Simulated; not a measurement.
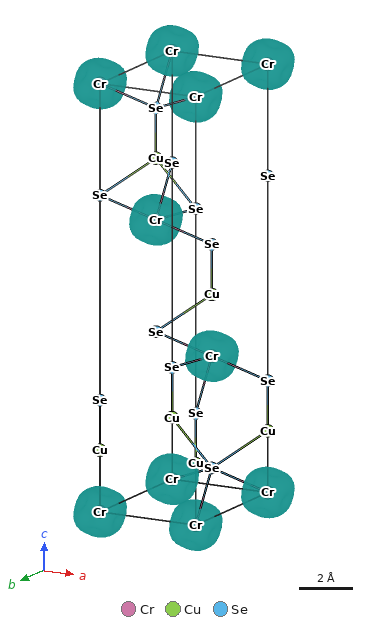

Figure. CrCuSe2. Isosurfaces of the magnetisation density (up minus down) at +0.15 (teal) and −0.15 e/Å³ (pink), seen at an oblique angle. Sticks mark near contacts.

Space group R3m; spin-polarised.

All numbers below come from an electronic-structure code, DFT, PBE, PAW with the program's default frozen-core files, scalar-relativistic.

Core electrons are frozen (PAW), and the valence fields are smoothed inside the atomic spheres.

```yaml
crystal:
  lattice:
    - [3.77150, 0.00000, 0.00000]
    - [-1.88575, 3.26621, 0.00000]
    - [0.00000, 0.00000, 18.40150]
  atoms:
    - { symbol: Cr, position: [0.00000, 0.00000, 0.00000] }
    - { symbol: Cr, position: [0.66667, 0.33333, 0.33333] }
    - { symbol: Cr, position: [0.33333, 0.66667, 0.66667] }
    - { symbol: Cu, position: [0.00000, 0.00000, 0.14400] }
    - { symbol: Cu, position: [0.66667, 0.33333, 0.47733] }
    - { symbol: Cu, position: [0.33333, 0.66667, 0.81067] }
    - { symbol: Se, position: [0.00000, 0.00000, 0.26100] }
    - { symbol: Se, position: [0.66667, 0.33333, 0.59433] }
    - { symbol: Se, position: [0.33333, 0.66667, 0.92767] }
    - { symbol: Se, position: [0.66667, 0.33333, 0.07233] }
    - { symbol: Se, position: [0.33333, 0.66667, 0.40567] }
    - { symbol: Se, position: [0.00000, 0.00000, 0.73900] }
```

Question: Where is the spin, and how is it ordered?

Answer: The largest spin moments sit on Cr: +2.8 μB (×3) in one cell of 12 atoms, with smaller moments on other sites: Se (up to −0.07 μB): parallel main moments, as the calculation's own cell holds one site of this kind. The cell of the calculation (4 atoms) carries 3.0 μB of net spin moment. Only one sign reaches the isovalue.

A run of the calculation behind this (4 atoms in its input) took 4 min on 2 threads of Arm Neoverse V1, with a peak memory of 1.3 GiB. Command: `dft run input.yaml --threads 2 --pin off --max-ram 6144MiB --backend cpu --events-out ev --progress --plain --runs-dir out`. The host was shared with other jobs. The program was a development build.
